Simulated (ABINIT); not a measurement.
**Optical-spectrum calculation, with input and output: Ni (part 2 of 4)**

The same run, continued: Ni (Im-3m, 1 atom in the cell); Kohn-Sham DFT of a periodic cell, PBEsol, PseudoDojo NC SR PBEsol v0.4.1 standard, spin-polarised (ABINIT 10.8.3); cutoff 1224.51 eV, 16×16×16 k-mesh, methfessel-paxton of 0.136 eV, collinear spins. The structure derives from a Materials Project entry.

Geometry of the input (Å; fractional positions):
```
-1.3837  1.3837  1.3837
1.3837  -1.3837  1.3837
1.3837  1.3837  -1.3837
Ni 0.0000  0.0000  0.0000
```

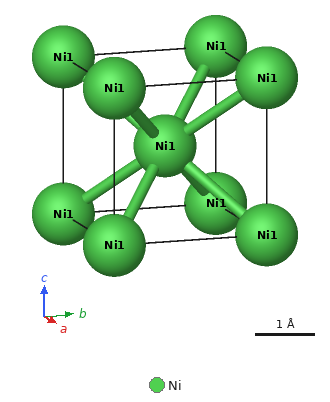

**Figure 1.** The structure (ball-and-stick view of the cell 2 times as large as that of the calculation, set on its symmetry axes, seen slightly off an axis; atoms are numbered from 1 in the order of the input). An atom can appear more than once, as a periodic image.

## Log, continued
```
                       1.000000  1.000000  1.000000  0.000000  0.000000  0.000000
                       0.000000  0.000000  0.000000  0.000000  0.000000  0.000000
                       0.000000  0.000000  0.000000
                       1.000000  1.000000  1.000000  1.000000  1.000000  1.000000
                       1.000000  1.000000  1.000000  0.000000  0.000000  0.000000
                       0.000000  0.000000  0.000000  0.000000  0.000000  0.000000
                       0.000000  0.000000  0.000000
                       1.000000  1.000000  1.000000  1.000000  1.000000  1.000000
                       1.000000  1.000000  1.000000  0.000000  0.000000  0.000000
                       0.000000  0.000000  0.000000  0.000000  0.000000  0.000000
                       0.000000  0.000000  0.000000
                       1.000000  1.000000  1.000000  1.000000  1.000000  1.000000
                       1.000000  1.000000  1.000000  0.000000  0.000000  0.000000
                       0.000000  0.000000  0.000000  0.000000  0.000000  0.000000
                       0.000000  0.000000  0.000000
                       1.000000  1.000000  1.000000  1.000000  1.000000  1.000000
                       1.000000  1.000000  1.000000  0.000000  0.000000  0.000000
                       0.000000  0.000000  0.000000  0.000000  0.000000  0.000000
                       0.000000  0.000000  0.000000
                       1.000000  1.000000  1.000000  1.000000  1.000000  1.000000
                       1.000000  1.000000  1.000000  0.000000  0.000000  0.000000
                       0.000000  0.000000  0.000000  0.000000  0.000000  0.000000
                       0.000000  0.000000  0.000000
                       1.000000  1.000000  1.000000  1.000000  1.000000  1.000000
                       1.000000  1.000000  1.000000  0.000000  0.000000  0.000000
                       0.000000  0.000000  0.000000  0.000000  0.000000  0.000000
                       0.000000  0.000000  0.000000
                       1.000000  1.000000  1.000000  1.000000  1.000000  1.000000
                       1.000000  1.000000  1.000000  0.000000  0.000000  0.000000
                       0.000000  0.000000  0.000000  0.000000  0.000000  0.000000
                       0.000000  0.000000  0.000000
                       1.000000  1.000000  1.000000  1.000000  1.000000  1.000000
                       1.000000  1.000000  1.000000  0.000000  0.000000  0.000000
                       0.000000  0.000000  0.000000  0.000000  0.000000  0.000000
                       0.000000  0.000000  0.000000
                       1.000000  1.000000  1.000000  1.000000  1.000000  1.000000
                       1.000000  1.000000  1.000000  0.000000  0.000000  0.000000
                       0.000000  0.000000  0.000000  0.000000  0.000000  0.000000
                       0.000000  0.000000  0.000000
                       1.000000  1.000000  1.000000  1.000000  1.000000  1.000000
                       1.000000  1.000000  1.000000  0.000000  0.000000  0.000000
                       0.000000  0.000000  0.000000  0.000000  0.000000  0.000000
                       0.000000  0.000000  0.000000
                       1.000000  1.000000  1.000000  1.000000  1.000000  1.000000
                       1.000000  1.000000  1.000000  0.000000  0.000000  0.000000
                       0.000000  0.000000  0.000000  0.000000  0.000000  0.000000
                       0.000000  0.000000  0.000000
                       1.000000  1.000000  1.000000  1.000000  1.000000  1.000000
                       1.000000  1.000000  1.000000  0.000000  0.000000  0.000000
                       0.000000  0.000000  0.000000  0.000000  0.000000  0.000000
                       0.000000  0.000000  0.000000
                       1.000000  1.000000  1.000000  1.000000  1.000000  1.000000
                       1.000000  1.000000  1.000000  0.000000  0.000000  0.000000
                       0.000000  0.000000  0.000000  0.000000  0.000000  0.000000
                       0.000000  0.000000  0.000000
                       1.000000  1.000000  1.000000  1.000000  1.000000  1.000000
                       1.000000  1.000000  1.000000  0.000000  0.000000  0.000000
                       0.000000  0.000000  0.000000  0.000000  0.000000  0.000000
                       0.000000  0.000000  0.000000
                       1.000000  1.000000  1.000000  1.000000  1.000000  1.000000
                       1.000000  1.000000  1.000000  0.000000  0.000000  0.000000
                       0.000000  0.000000  0.000000  0.000000  0.000000  0.000000
                       0.000000  0.000000  0.000000
                       1.000000  1.000000  1.000000  1.000000  1.000000  1.000000
                       1.000000  1.000000  1.000000  0.000000  0.000000  0.000000
                       0.000000  0.000000  0.000000  0.000000  0.000000  0.000000
                       0.000000  0.000000  0.000000
                       1.000000  1.000000  1.000000  1.000000  1.000000  1.000000
                       1.000000  1.000000  1.000000  0.000000  0.000000  0.000000
                       0.000000  0.000000  0.000000  0.000000  0.000000  0.000000
                       0.000000  0.000000  0.000000
                       1.000000  1.000000  1.000000  1.000000  1.000000  1.000000
                       1.000000  1.000000  1.000000  0.000000  0.000000  0.000000
                       0.000000  0.000000  0.000000  0.000000  0.000000  0.000000
                       0.000000  0.000000  0.000000
                       1.000000  1.000000  1.000000  1.000000  1.000000  1.000000
                       1.000000  1.000000  1.000000  0.000000  0.000000  0.000000
                       0.000000  0.000000  0.000000  0.000000  0.000000  0.000000
                       0.000000  0.000000  0.000000
                       1.000000  1.000000  1.000000  1.000000  1.000000  1.000000
                       1.000000  1.000000  1.000000  0.000000  0.000000  0.000000
                       0.000000  0.000000  0.000000  0.000000  0.000000  0.000000
                       0.000000  0.000000  0.000000
                       1.000000  1.000000  1.000000  1.000000  1.000000  1.000000
                       1.000000  1.000000  1.000000  0.000000  0.000000  0.000000
                       0.000000  0.000000  0.000000  0.000000  0.000000  0.000000
                       0.000000  0.000000  0.000000
                       1.000000  1.000000  1.000000  1.000000  1.000000  1.000000
                       1.000000  1.000000  1.000000  0.000000  0.000000  0.000000
                       0.000000  0.000000  0.000000  0.000000  0.000000  0.000000
                       0.000000  0.000000  0.000000
                       1.000000  1.000000  1.000000  1.000000  1.000000  1.000000
                       1.000000  1.000000  1.000000  0.000000  0.000000  0.000000
                       0.000000  0.000000  0.000000  0.000000  0.000000  0.000000
                       0.000000  0.000000  0.000000
                       1.000000  1.000000  1.000000  1.000000  1.000000  1.000000
                       1.000000  1.000000  1.000000  0.000000  0.000000  0.000000
                       0.000000  0.000000  0.000000  0.000000  0.000000  0.000000
                       0.000000  0.000000  0.000000
                       1.000000  1.000000  1.000000  1.000000  1.000000  1.000000
                       1.000000  1.000000  1.000000  0.000000  0.000000  0.000000
                       0.000000  0.000000  0.000000  0.000000  0.000000  0.000000
                       0.000000  0.000000  0.000000
                       1.000000  1.000000  1.000000  1.000000  1.000000  1.000000
                       1.000000  1.000000  1.000000  0.000000  0.000000  0.000000
                       0.000000  0.000000  0.000000  0.000000  0.000000  0.000000
                       0.000000  0.000000  0.000000
                       1.000000  1.000000  1.000000  1.000000  1.000000  1.000000
                       1.000000  1.000000  1.000000  0.000000  0.000000  0.000000
                       0.000000  0.000000  0.000000  0.000000  0.000000  0.000000
                       0.000000  0.000000  0.000000
                       1.000000  1.000000  1.000000  1.000000  1.000000  1.000000
                       1.000000  1.000000  1.000000  0.000000  0.000000  0.000000
                       0.000000  0.000000  0.000000  0.000000  0.000000  0.000000
                       0.000000  0.000000  0.000000
                       1.000000  1.000000  1.000000  1.000000  1.000000  1.000000
                       1.000000  1.000000  1.000000  0.000000  0.000000  0.000000
                       0.000000  0.000000  0.000000  0.000000  0.000000  0.000000
                       0.000000  0.000000  0.000000
                       1.000000  1.000000  1.000000  1.000000  1.000000  1.000000
                       1.000000  1.000000  1.000000  0.000000  0.000000  0.000000
                       0.000000  0.000000  0.000000  0.000000  0.000000  0.000000
                       0.000000  0.000000  0.000000
                       1.000000  1.000000  1.000000  1.000000  1.000000  1.000000
                       1.000000  1.000000  1.000000  0.000000  0.000000  0.000000
                       0.000000  0.000000  0.000000  0.000000  0.000000  0.000000
                       0.000000  0.000000  0.000000
                       1.000000  1.000000  1.000000  1.000000  1.000000  1.000000
                       1.000000  1.000000  1.000000  0.000000  0.000000  0.000000
                       0.000000  0.000000  0.000000  0.000000  0.000000  0.000000
                       0.000000  0.000000  0.000000
                       1.000000  1.000000  1.000000  1.000000  1.000000  1.000000
                       1.000000  1.000000  1.000000  0.000000  0.000000  0.000000
                       0.000000  0.000000  0.000000  0.000000  0.000000  0.000000
                       0.000000  0.000000  0.000000
                       1.000000  1.000000  1.000000  1.000000  1.000000  1.000000
                       1.000000  1.000000  1.000000  0.000000  0.000000  0.000000
                       0.000000  0.000000  0.000000  0.000000  0.000000  0.000000
                       0.000000  0.000000  0.000000
                       1.000000  1.000000  1.000000  1.000000  1.000000  1.000000
                       1.000000  1.000000  1.000000  0.000000  0.000000  0.000000
                       0.000000  0.000000  0.000000  0.000000  0.000000  0.000000
                       0.000000  0.000000  0.000000
                       1.000000  1.000000  1.000000  1.000000  1.000000  1.000000
                       1.000000  1.000000  1.000000  0.000000  0.000000  0.000000
                       0.000000  0.000000  0.000000  0.000000  0.000000  0.000000
                       0.000000  0.000000  0.000000
                       1.000000  1.000000  1.000000  1.000000  1.000000  1.000000
                       1.000000  1.000000  1.000000  0.000000  0.000000  0.000000
                       0.000000  0.000000  0.000000  0.000000  0.000000  0.000000
                       0.000000  0.000000  0.000000
                       1.000000  1.000000  1.000000  1.000000  1.000000  1.000000
                       1.000000  1.000000  1.000000  0.000000  0.000000  0.000000
                       0.000000  0.000000  0.000000  0.000000  0.000000  0.000000
                       0.000000  0.000000  0.000000
                       prtocc : prtvol=0, do not print more k-points.
                       prtocc : prtvol=0, do not print more k-points.
                       1.000000  1.000000  1.000000  1.000000  1.000000  1.000000
                       1.000000  1.000000  1.000000  0.000000  0.000000  0.000000
                       0.000000  0.000000  0.000000  0.000000  0.000000
                       1.000000  1.000000  1.000000  1.000000  1.000000  1.000000
                       1.000000  1.000000  1.000000  0.000000  0.000000  0.000000
                       0.000000  0.000000  0.000000  0.000000  0.000000
                       1.000000  1.000000  1.000000  1.000000  1.000000  1.000000
                       1.000000  1.000000  1.000000  0.000000  0.000000  0.000000
                       0.000000  0.000000  0.000000  0.000000  0.000000
                       1.000000  1.000000  1.000000  1.000000  1.000000  1.000000
                       1.000000  1.000000  1.000000  0.000000  0.000000  0.000000
                       0.000000  0.000000  0.000000  0.000000  0.000000
                       1.000000  1.000000  1.000000  1.000000  1.000000  1.000000
                       1.000000  1.000000  1.000000  0.000000  0.000000  0.000000
                       0.000000  0.000000  0.000000  0.000000  0.000000
                       1.000000  1.000000  1.000000  1.000000  1.000000  1.000000
                       1.000000  1.000000  1.000000  0.000000  0.000000  0.000000
                       0.000000  0.000000  0.000000  0.000000  0.000000
                       1.000000  1.000000  1.000000  1.000000  1.000000  1.000000
                       1.000000  1.000000  1.000000  0.000000  0.000000  0.000000
                       0.000000  0.000000  0.000000  0.000000  0.000000
                       1.000000  1.000000  1.000000  1.000000  1.000000  1.000000
                       1.000000  1.000000  1.000000  0.000000  0.000000  0.000000
                       0.000000  0.000000  0.000000  0.000000  0.000000
                       1.000000  1.000000  1.000000  1.000000  1.000000  1.000000
                       1.000000  1.000000  1.000000  0.000000  0.000000  0.000000
                       0.000000  0.000000  0.000000  0.000000  0.000000
                       1.000000  1.000000  1.000000  1.000000  1.000000  1.000000
                       1.000000  1.000000  1.000000  0.000000  0.000000  0.000000
                       0.000000  0.000000  0.000000  0.000000  0.000000
                       1.000000  1.000000  1.000000  1.000000  1.000000  1.000000
                       1.000000  1.000000  1.000000  0.000000  0.000000  0.000000
                       0.000000  0.000000  0.000000  0.000000  0.000000
                       1.000000  1.000000  1.000000  1.000000  1.000000  1.000000
                       1.000000  1.000000  1.000000  0.000000  0.000000  0.000000
                       0.000000  0.000000  0.000000  0.000000  0.000000
                       1.000000  1.000000  1.000000  1.000000  1.000000  1.000000
                       1.000000  1.000000  1.000000  0.000000  0.000000  0.000000
                       0.000000  0.000000  0.000000  0.000000  0.000000
                       1.000000  1.000000  1.000000  1.000000  1.000000  1.000000
                       1.000000  1.000000  1.000000  0.000000  0.000000  0.000000
                       0.000000  0.000000  0.000000  0.000000  0.000000
                       1.000000  1.000000  1.000000  1.000000  1.000000  1.000000
                       1.000000  1.000000  1.000000  0.000000  0.000000  0.000000
                       0.000000  0.000000  0.000000  0.000000  0.000000
                       1.000000  1.000000  1.000000  1.000000  1.000000  1.000000
                       1.000000  1.000000  1.000000  0.000000  0.000000  0.000000
                       0.000000  0.000000  0.000000  0.000000  0.000000
                       1.000000  1.000000  1.000000  1.000000  1.000000  1.000000
                       1.000000  1.000000  1.000000  0.000000  0.000000  0.000000
                       0.000000  0.000000  0.000000  0.000000  0.000000
                       1.000000  1.000000  1.000000  1.000000  1.000000  1.000000
                       1.000000  1.000000  1.000000  0.000000  0.000000  0.000000
                       0.000000  0.000000  0.000000  0.000000  0.000000
                       1.000000  1.000000  1.000000  1.000000  1.000000  1.000000
                       1.000000  1.000000  1.000000  0.000000  0.000000  0.000000
                       0.000000  0.000000  0.000000  0.000000  0.000000
                       1.000000  1.000000  1.000000  1.000000  1.000000  1.000000
                       1.000000  1.000000  1.000000  0.000000  0.000000  0.000000
                       0.000000  0.000000  0.000000  0.000000  0.000000
                       1.000000  1.000000  1.000000  1.000000  1.000000  1.000000
                       1.000000  1.000000  1.000000  0.000000  0.000000  0.000000
                       0.000000  0.000000  0.000000  0.000000  0.000000
                       1.000000  1.000000  1.000000  1.000000  1.000000  1.000000
                       1.000000  1.000000  1.000000  0.000000  0.000000  0.000000
                       0.000000  0.000000  0.000000  0.000000  0.000000
                       1.000000  1.000000  1.000000  1.000000  1.000000  1.000000
                       1.000000  1.000000  1.000000  0.000000  0.000000  0.000000
                       0.000000  0.000000  0.000000  0.000000  0.000000
                       1.000000  1.000000  1.000000  1.000000  1.000000  1.000000
                       1.000000  1.000000  1.000000  0.000000  0.000000  0.000000
                       0.000000  0.000000  0.000000  0.000000  0.000000
                       1.000000  1.000000  1.000000  1.000000  1.000000  1.000000
                       1.000000  1.000000  1.000000  0.000000  0.000000  0.000000
                       0.000000  0.000000  0.000000  0.000000  0.000000
                       1.000000  1.000000  1.000000  1.000000  1.000000  1.000000
                       1.000000  1.000000  1.000000  0.000000  0.000000  0.000000
                       0.000000  0.000000  0.000000  0.000000  0.000000
                       1.000000  1.000000  1.000000  1.000000  1.000000  1.000000
                       1.000000  1.000000  1.000000  0.000000  0.000000  0.000000
                       0.000000  0.000000  0.000000  0.000000  0.000000
                       1.000000  1.000000  1.000000  1.000000  1.000000  1.000000
                       1.000000  1.000000  1.000000  0.000000  0.000000  0.000000
                       0.000000  0.000000  0.000000  0.000000  0.000000
                       1.000000  1.000000  1.000000  1.000000  1.000000  1.000000
                       1.000000  1.000000  1.000000  0.000000  0.000000  0.000000
                       0.000000  0.000000  0.000000  0.000000  0.000000
                       1.000000  1.000000  1.000000  1.000000  1.000000  1.000000
                       1.000000  1.000000  1.000000  0.000000  0.000000  0.000000
                       0.000000  0.000000  0.000000  0.000000  0.000000
                       1.000000  1.000000  1.000000  1.000000  1.000000  1.000000
                       1.000000  1.000000  1.000000  0.000000  0.000000  0.000000
                       0.000000  0.000000  0.000000  0.000000  0.000000
                       1.000000  1.000000  1.000000  1.000000  1.000000  1.000000
                       1.000000  1.000000  1.000000  0.000000  0.000000  0.000000
                       0.000000  0.000000  0.000000  0.000000  0.000000
                       1.000000  1.000000  1.000000  1.000000  1.000000  1.000000
                       1.000000  1.000000  1.000000  0.000000  0.000000  0.000000
                       0.000000  0.000000  0.000000  0.000000  0.000000
                       1.000000  1.000000  1.000000  1.000000  1.000000  1.000000
                       1.000000  1.000000  1.000000  0.000000  0.000000  0.000000
                       0.000000  0.000000  0.000000  0.000000  0.000000
                       1.000000  1.000000  1.000000  1.000000  1.000000  1.000000
                       1.000000  1.000000  1.000000  0.000000  0.000000  0.000000
                       0.000000  0.000000  0.000000  0.000000  0.000000
                       1.000000  1.000000  1.000000  1.000000  1.000000  1.000000
                       1.000000  1.000000  1.000000  0.000000  0.000000  0.000000
                       0.000000  0.000000  0.000000  0.000000  0.000000
                       1.000000  1.000000  1.000000  1.000000  1.000000  1.000000
                       1.000000  1.000000  1.000000  0.000000  0.000000  0.000000
                       0.000000  0.000000  0.000000  0.000000  0.000000
```

Cost: the ABINIT run behind this took 1.9 min of wall time on 4 MPI ranks of Intel Xeon 6975P-C (Granite Rapids). The host was shared, so the time is rough.
